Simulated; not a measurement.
System: Al₂O₃, space group R-3 (No. 148).

The given structure:
```yaml
crystal:
  lattice:
    - [-4.77133, 0.00000, 0.00000]
    - [-2.38566, -4.13209, 0.00000]
    - [-2.38566, -1.37736, 8.86180]
  atoms:
    - { symbol: Al, position: [0.00000, 0.00000, 0.81875] }
    - { symbol: Al, position: [0.50000, 0.50000, 0.31875] }
    - { symbol: Al, position: [0.25000, 0.25000, 0.06875] }
    - { symbol: Al, position: [0.75000, 0.75000, 0.56875] }
    - { symbol: Al, position: [0.15317, 0.15317, 0.35925] }
    - { symbol: Al, position: [0.65317, 0.65317, 0.85925] }
    - { symbol: Al, position: [0.34683, 0.34683, 0.77825] }
    - { symbol: Al, position: [0.84683, 0.84683, 0.27825] }
    - { symbol: O, position: [0.99616, 0.60833, 0.93128] }
    - { symbol: O, position: [0.49616, 0.10833, 0.43128] }
    - { symbol: O, position: [0.89167, 0.21701, 0.20622] }
    - { symbol: O, position: [0.39167, 0.71701, 0.70622] }
    - { symbol: O, position: [0.21701, 0.50384, 0.20622] }
    - { symbol: O, position: [0.71701, 0.00384, 0.70622] }
    - { symbol: O, position: [0.28299, 0.99616, 0.93128] }
    - { symbol: O, position: [0.78299, 0.49616, 0.43128] }
    - { symbol: O, position: [0.60833, 0.28299, 0.93128] }
    - { symbol: O, position: [0.10833, 0.78299, 0.43128] }
    - { symbol: O, position: [0.50384, 0.89167, 0.20622] }
    - { symbol: O, position: [0.00384, 0.39167, 0.70622] }
```

Calculation: rigid opening of a crystal across a plane by lengthening cell vector c along the normal, one cut a cell, unrelaxed, by plane-wave density functional theory with PAW datasets, free energies less that of the undisturbed cell; scalar-relativistic. Level: LDA, no spin polarisation.

- wave cutoff: 420 eV
- k mesh: 6×6×3
- occupations: Gaussian
- smearing width: 0.05 eV
- k shift: (0, 0, 0) (mesh steps)
- start: relaxed
- height of the cut: 0 (fraction of cell vector c)

Predict the separation energy, traction and gap on the k mesh against opening. The opening takes the values 0.0, 0.5, 1.0, 2.0, 3.0 Å.

The separation energy rises from 0.0 mJ/m² at opening 0.0 Å to 7541.4 mJ/m² at 3.0 Å. The traction goes from 0.01 GPa at opening 0.0 Å to 3.52 GPa at 3.0 Å, not monotonically, with a high of 44.59 GPa at 1.0 Å. The gap on the k mesh is zero at opening 2.0 Å and 3.0 Å and open elsewhere, at most 6.169 eV at 0.0 Å.

```json
{"opening (Å)": "0.0", "separation energy (mJ/m²)": "0.0", "traction (GPa)": "0.01", "gap on the k mesh (eV)": "6.169"}
{"opening (Å)": "0.5", "separation energy (mJ/m²)": "1411.0", "traction (GPa)": "44.45", "gap on the k mesh (eV)": "4.224"}
{"opening (Å)": "1.0", "separation energy (mJ/m²)": "3730.3", "traction (GPa)": "44.59", "gap on the k mesh (eV)": "1.649"}
{"opening (Å)": "2.0", "separation energy (mJ/m²)": "6780.3", "traction (GPa)": "14.61", "gap on the k mesh (eV)": "0.000"}
{"opening (Å)": "3.0", "separation energy (mJ/m²)": "7541.4", "traction (GPa)": "3.52", "gap on the k mesh (eV)": "0.000"}
```

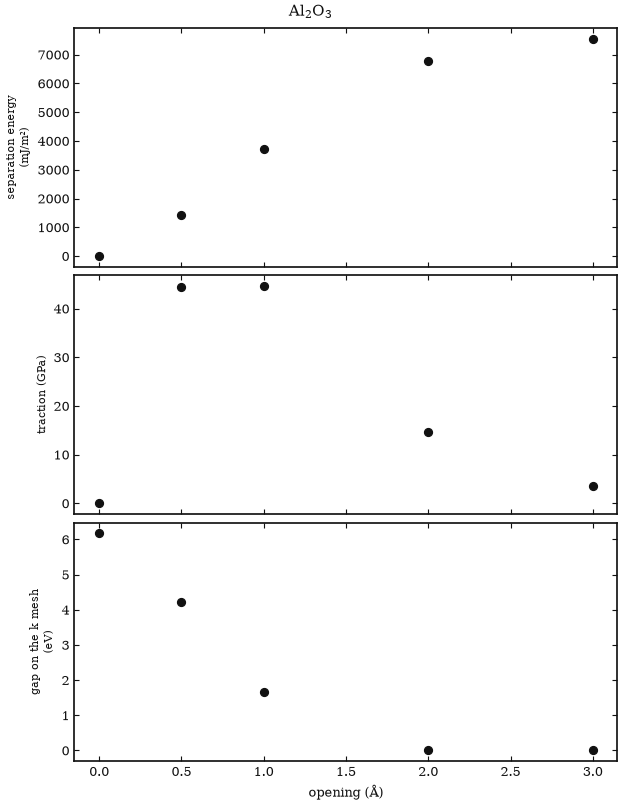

Keep in mind: gap closes along the scan on a mesh chosen for the insulator; odd k mesh can miss points on the zone edge.

Cost: 5 of the runs behind this (LDA single point; inputs of 20 atoms) needed 34 to 64 s of wall time each (median 56 s), on 2 threads of Intel Xeon Platinum 8259CL (Skylake/Cascade Lake). Launch command: `dft run input.yaml --threads 2 --pin off --max-ram 5120MiB --backend cpu --events-out ev --progress --plain --runs-dir out`. The hosts were shared, so the times are rough. The program was a development build.
